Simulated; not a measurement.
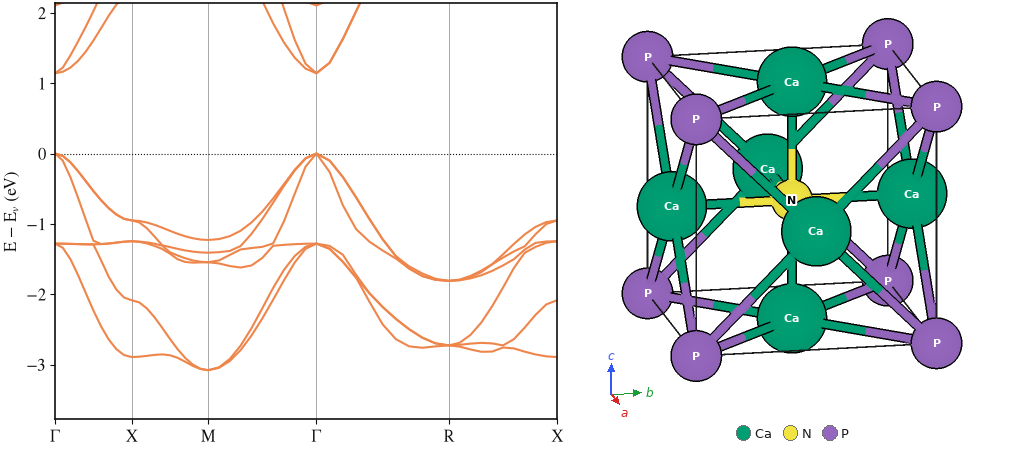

(Drawn from a calculation with the program.)

Band structure, beside the structure. Energies are counted from the top of the valence band.

Input of the run:

```
crystal:
  lattice:
    - [4.696695, 0.0, 0.0]
    - [0.0, 4.696695, 0.0]
    - [0.0, 0.0, 4.696695]
  atoms:
    - { symbol: Ca, position: [0.0, 0.5, 0.5] }
    - { symbol: Ca, position: [0.5, 0.0, 0.5] }
    - { symbol: Ca, position: [0.5, 0.5, 0.0] }
    - { symbol: "N", position: [0.5, 0.5, 0.5] }
    - { symbol: P, position: [0.0, 0.0, 0.0] }
  symmetry: { tolerance: 0.0003 }
kpoints:
  mp_grid: { grid: [6, 6, 6], shift: [0, 0, 0] }
  band_path:
    path:
      - [0.0, 0.0, 0.0]
      - [0.0, 0.5, 0.0]
      - [0.5, 0.5, 0.0]
      - [0.0, 0.0, 0.0]
      - [0.5, 0.5, 0.5]
      - [0.0, 0.5, 0.0]
    npoints: 10
magnetization:
  spin_polarized: false
scf:
  occupations: { method: fermi_dirac, width: 0.011 }
  lower_state_search: "off"
  max_iter: 200
hamiltonian:
  pseudopotentials: { kind: paw }
  xc: r2scan
basis:
  ecutwfc: 500
  fft_grid_basis: typed
output:
  forces: true
  stress: true
  eigenvalues: true
  bader: true
  populations: true
  elf: true
  write_potential: true
  volumetric_format: npy
  dos:
    e_range: [-12, 8]
    de: 0.05
    projected: { site_lists: { Ca: [Ca], "N": ["N"], P: [P] } }
checkpoint:
  read: saved_state
```

Q: Metal, semiconductor or insulator, and what is the gap?

A: The material is gapped. The gap along this path is 1.14 eV and direct: both edges lie at Γ.

Q: How many bands meet at the valence-band top?

A: Three bands meet at the valence-band top at Γ: it is triply degenerate (spin aside).

Cost: the run behind this (5 atoms in its input) took 29 s (wall time) on one thread (processor not recorded). The program was a development build.
